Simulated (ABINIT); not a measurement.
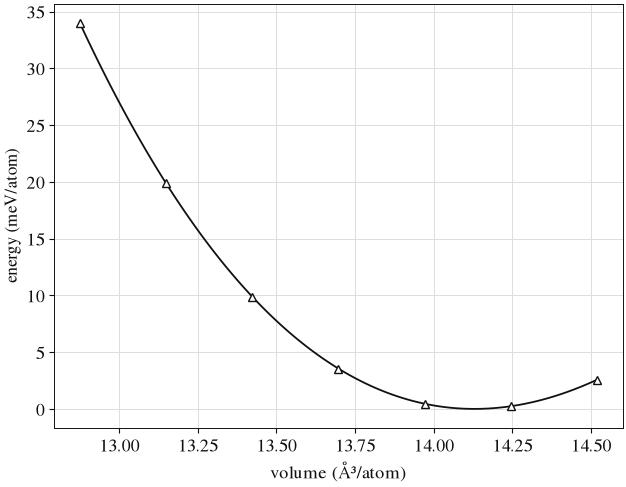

The picture above shows the energy against volume for LiPd, space group P-6m2 (No. 187).

Starting cell:
```
CELL_PARAMETERS angstrom
2.76730 0.00000 0.00000
-1.38365 2.39655 0.00000
0.00000 0.00000 4.13060
ATOMIC_POSITIONS crystal
Pd 0.33333 0.66667 0.50000
Li 0.00000 0.00000 0.00000
```

How it was computed, with ABINIT 10.8.3: plane-wave DFT, no spin polarisation; energies at scaled volumes of the given cell, shape and fractions fixed, counted from the fit's minimum, third-order Birch-Murnaghan fit. Level: PBE.

| setting | value |
| --- | --- |
| k mesh | 11×11×7 |
| occupations | Fermi–Dirac |
| smearing width | 0.05 eV |
| potentials | JTH PAW PBE v2.0 |
| wave cutoff | 598.7 eV |
| program settings | ecut fine grid 1197.3 eV |

From this curve and the settings, what does the calculation give for the pressure at the same points?

The pressure falls from 9.16 GPa at volume 12.88 Å³/atom to −2.39 GPa at 14.52 Å³/atom, and changes sign near 14.07 Å³/atom.

```csv
volume (Å³/atom),pressure (GPa)
12.88,9.16
13.15,6.63
13.42,4.38
13.70,2.37
13.97,0.59
14.24,-0.97
14.52,-2.39
```

Caveats: pressures at fixed basis lie under the slope of the energies; shape and atomic fractions are frozen while scaling, which makes layered, chain and framework solids too stiff.

Time and hardware: the PBE equation of state behind this (2 atoms in its input) needed 4.3 min (wall time) on one thread of Arm Neoverse V2. Command: `abinit run.abi > log 2>&1`. The host was shared with other jobs, which can slow a run.
